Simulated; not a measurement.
**BN: density, localisation and related maps**

```
B N
1.0
     0.04442    0.00000   -2.60783
     0.00000    4.39823    0.00000
     4.35381    0.00000    2.53086
B N
4 4
Direct
  0.67413 0.82587 0.17413
  0.32587 0.32587 0.32587
  0.67413 0.67413 0.67413
  0.32587 0.17413 0.82587
  0.31239 0.81239 0.81239
  0.31239 0.68761 0.31239
  0.68761 0.31239 0.68761
  0.68761 0.18761 0.18761
```

Space group P2₁/c; a point of a scan over the structure, not its minimum; a structure from a database of computed crystals, not necessarily the ambient phase; changed on purpose from its base cell (engineering shear strain xz -0.0350, normal strain along z +0.0275); computed pressure about −10 GPa in this cell; PAW files of the earlier set (soft_1).

Method: DFT PBEsol, scalar-relativistic, plane waves, PAW.

Core electrons are frozen (PAW), and the valence fields are smoothed inside the atomic spheres.

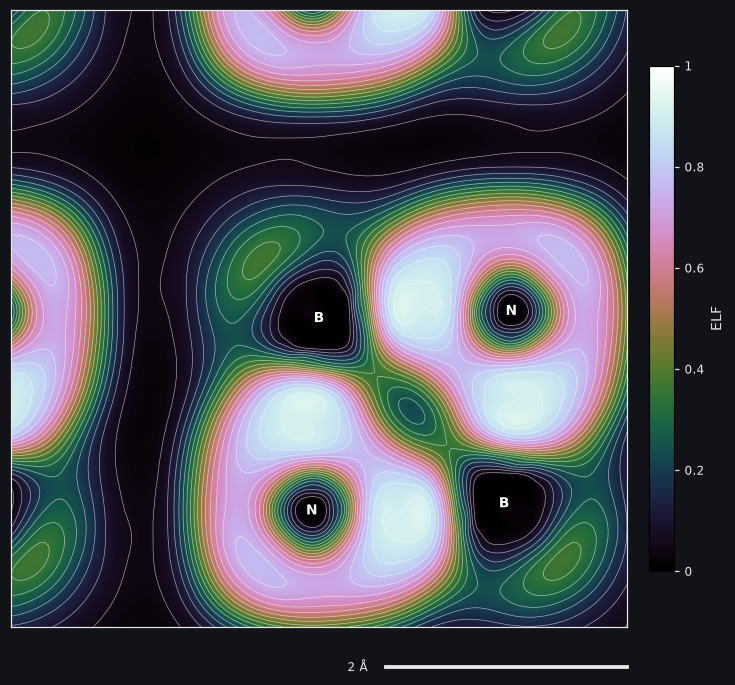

Figure 1. Electron localisation function on the (101̄) plane of the conventional cell.

Q: Describe what can be read from this map.

A: The section cuts through B and N sites.
B–N (1.59 Å): the ELF peaks at about 0.90 between the atoms (a shared but strongly polarised pair).

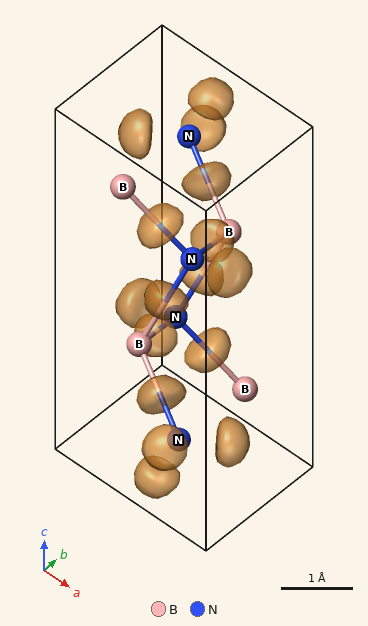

Figure 2. Isosurface of the electron localisation function at 0.85 (orange), seen slightly off an axis. Core shells and regions of very low density are left out. Sticks mark near contacts.

Q: What do the ELF domains correspond to?

A: The ELF exceeds this value in 16 regions between bonded B–N atoms (shared pairs), counted in one cell of 8 atoms. Regions shared between cells count once.


B–N (1.54 Å): the ELF peaks at about 0.95 between the atoms, as expected for a polar covalent bond.

Q: Metal or insulator at this level of theory?

A: It is gapped, with a Kohn–Sham gap of 4.6 eV on the k-point mesh, an upper bound to the gap of this method.

Run time: the PBEsol single point behind this (8 atoms in its input) needed 15 s (wall time) on 2 threads of Arm Neoverse N1, with a peak memory of 0.43 GiB. Launch command: `dft run input.yaml --threads 2 --pin off --max-ram 4096MiB --backend cpu --events-out ev --progress --plain --runs-dir out`. The host was shared, and the program was a development build.
